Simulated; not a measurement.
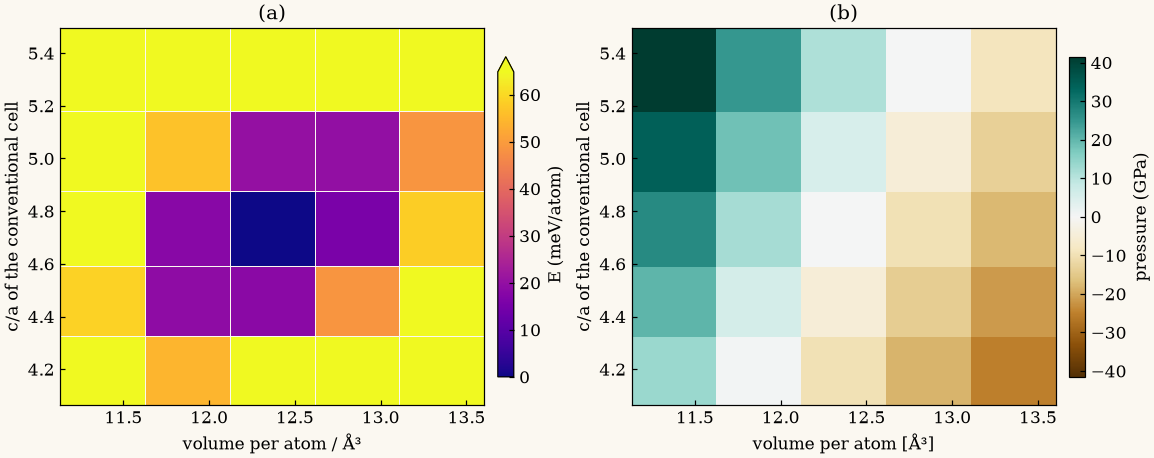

WN2 (R-3m, No. 166; 3 atoms in the cell). The energy is mapped over volume and the cell's shape. First axis: volume per atom. Second axis: c/a of the conventional cell. Nothing is relaxed (fractional coordinates fixed). Grid: 5 × 5 points. Points are written as (first, second). All energies are given in meV/atom relative to the lowest grid point. The band gap closes in part of the range. Level of theory: DFT PBE+D3(BJ), scalar-relativistic, plane waves, PAW. Settings: cutoff 520 eV, k-mesh 15×15×15, gaussian smearing 0.03 eV, no spin polarisation.

Panel (a) is the energy and panel (b) the computed pressure on the same grid.

In the figure: one coloured cell a grid point, one colour for all values above the top of the scale.

How does the pressure vary over the map, and what is it at the lowest grid point?

Answer. It runs from −25 GPa at (13.36 Å³, 4.194) to 42 GPa at (11.38 Å³, 5.338). At the lowest grid point, (12.37 Å³, 4.731), it is 0 GPa. The pressure is minus the slope of the energy with volume, so it vanishes at the true minimum, which need not be a grid point.

```tsv
c/a of the conventional cell ↓, volume per atom →	11.38	11.87	12.37	12.86	13.36
5.338	42	25	11	0	−9
5.025	34	18	5	−5	−13
4.731	27	12	0	−10	−18
4.455	20	6	−5	−14	−21
4.194	14	0	−10	−18	−25
```

PAW datasets: the set soft_1.

Time and hardware: the run behind this (3 atoms in its input) took 13 min on one thread of Arm Neoverse N1. Launch command: `dft run input.yaml --threads 1 --pin off --max-ram 2048MiB --backend cpu --events-out ev --progress --plain --runs-dir out`. The host was shared with other jobs. The program was a development build.
